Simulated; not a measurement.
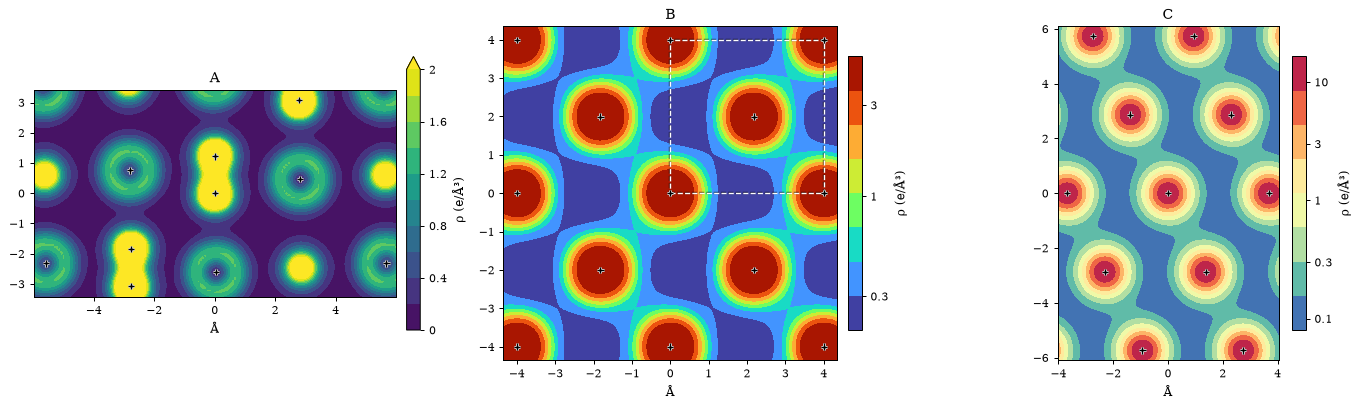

The valence electron density of 3 systems, each on a plane through atoms (crosses mark nuclei in the plane).

Theory: DFT PBEsol, scalar-relativistic, plane waves, PAW.

System 1: BaN₂, the (111) plane of the conventional cell. Space group C2/c.

```cif
data_structure
_symmetry_space_group_name_H-M 'P 1'
_symmetry_Int_Tables_number 1
_cell_length_a 7.0533
_cell_length_b 4.3562
_cell_length_c 7.1752
_cell_angle_alpha 90.000
_cell_angle_beta 104.809
_cell_angle_gamma 90.000
_cell_volume 213.14
loop_
_atom_site_label
_atom_site_type_symbol
_atom_site_fract_x
_atom_site_fract_y
_atom_site_fract_z
_atom_site_occupancy
Ba1 Ba 0.00000 0.20380 0.25000 1
Ba2 Ba 0.50000 0.70380 0.25000 1
Ba3 Ba 0.00000 0.79620 0.75000 1
Ba4 Ba 0.50000 0.29620 0.75000 1
N1 N 0.29766 0.14493 0.04533 1
N2 N 0.79766 0.64493 0.04533 1
N3 N 0.20234 0.64493 0.45467 1
N4 N 0.70234 0.14493 0.45467 1
N5 N 0.20234 0.35507 0.95467 1
N6 N 0.70234 0.85507 0.95467 1
N7 N 0.29766 0.85507 0.54533 1
N8 N 0.79766 0.35507 0.54533 1
```

System 2: Sn, the (110) plane of the conventional cell. Space group Cm; changed on purpose from its base cell (atom 1 (Sn) moved -0.100 A along Cartesian [1 1 1]); computed pressure about −4 GPa in this cell.

```yaml
crystal:
  lattice:
    - [6.36300, 6.36300, 0.00000]
    - [6.36300, -6.36300, 0.00000]
    - [-3.18150, -3.18150, -5.83130]
  atoms:
    - { symbol: Sn, position: [0.99588, 0.50000, 0.00990] }
    - { symbol: Sn, position: [0.49588, 0.00000, 0.00990] }
    - { symbol: Sn, position: [0.75000, 0.25000, 0.00000] }
    - { symbol: Sn, position: [0.25000, 0.75000, 0.00000] }
    - { symbol: Sn, position: [0.75000, 0.75000, 0.00000] }
    - { symbol: Sn, position: [0.25000, 0.25000, 0.00000] }
    - { symbol: Sn, position: [0.50000, 0.00000, 0.50000] }
    - { symbol: Sn, position: [0.00000, 0.50000, 0.50000] }
    - { symbol: Sn, position: [0.50000, 0.50000, 0.00000] }
    - { symbol: Sn, position: [0.00000, 0.00000, 0.00000] }
    - { symbol: Sn, position: [0.75000, 0.25000, 0.50000] }
    - { symbol: Sn, position: [0.25000, 0.75000, 0.50000] }
    - { symbol: Sn, position: [0.75000, 0.75000, 0.50000] }
    - { symbol: Sn, position: [0.25000, 0.25000, 0.50000] }
    - { symbol: Sn, position: [0.50000, 0.50000, 0.50000] }
    - { symbol: Sn, position: [0.00000, 0.00000, 0.50000] }
```

System 3: W, the (100) plane of the conventional cell. Space group Cmcm; not relaxed (largest force 0.7 eV/Å).

```xyz
4
Lattice="0.0000 -3.9980 0.0000 0.0000 0.0000 -3.9980 3.9980 0.0000 0.0000" Properties=species:S:1:pos:R:3 pbc="T T T"
W     0.9995   -1.9990   -0.9095
W     0.9995    0.0000   -2.9085
W     2.9985    0.0000   -1.0895
W     2.9985   -1.9990   -3.0885
```

> Match each panel to its system.

Panel A is system 1, BaN₂: the plane holds Ba and N. N–N (1.22 Å): ρ at the midpoint is about 3.4 e/Å³. Panel B is system 3, W: the plane holds W. W–W (2.70 Å): ρ at the midpoint is about 0.45 e/Å³. Panel C is system 2, Sn: the plane holds Sn. Sn–Sn (3.18 Å): ρ at the midpoint is about 0.19 e/Å³.

Time and hardware: 3 timed runs behind this (PBEsol single point; inputs of 2 to 8 atoms) needed 17 s to 3.8 min of wall time each, on 1 to 2 threads of Arm Neoverse V2. Launch command of the longest: `dft run input.yaml --threads 2 --pin off --max-ram 5120MiB --backend cpu --events-out ev --progress --plain --runs-dir out`. The hosts were shared with other jobs. The program was a development build.
